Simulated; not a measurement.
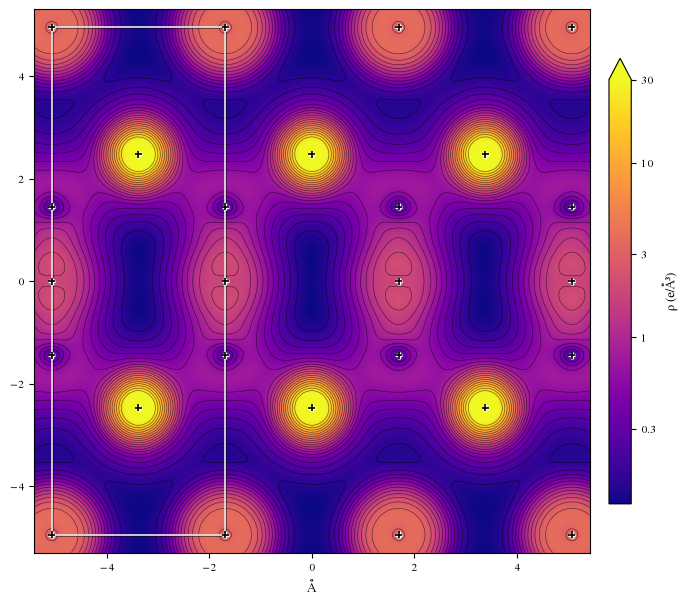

The valence pseudo-density on a plane through atoms (crosses mark nuclei in the plane).

Method: DFT r2SCAN, scalar-relativistic, plane waves, PAW.

Candidates:
A. ZrS2 (slab), a = 3.69 Å, b = 3.69 Å, c = 54.72 Å, α = 90.00°, β = 90.00°, γ = 120.00°. 
B. YNi2B2C, a = 3.38 Å, b = 3.38 Å, c = 9.90 Å, α = 90.00°, β = 90.00°, γ = 90.00°. Space group I4/mmm; a structure from a database of computed crystals, not necessarily the ambient phase; changed on purpose from its base cell (volume × 0.88, shape and atoms relaxed); computed pressure about 32 GPa in this cell; computed without spin polarisation.
C. SrAsPt, a = 4.27 Å, b = 4.27 Å, c = 9.00 Å, α = 90.00°, β = 90.00°, γ = 120.00°. Space group P6₃/mmc; a cell that goes back to a database of computed crystals (as listed there, or changed since), not necessarily the ambient phase.

> Which system is this?

Candidate B: YNi2B2C on the (010) plane of the conventional cell, which holds Y, Ni, B and C. B–C (1.45 Å): the density is about 1.6 e/Å³ at the midpoint. Ni–B (1.98 Å): the density is about 0.7 e/Å³ at the midpoint.

Wall time of the runs: r2SCAN cell relaxation (2 runs, 6 to 9 atoms), 41 s to 3.9 min each on 2 to 4 threads; r2SCAN fixed-volume relaxation (6 atoms), 3.2 min on 2 threads. They ran on Arm Neoverse V1. This isn't a like-for-like benchmark. The hosts were shared with other jobs. The program was a development build.
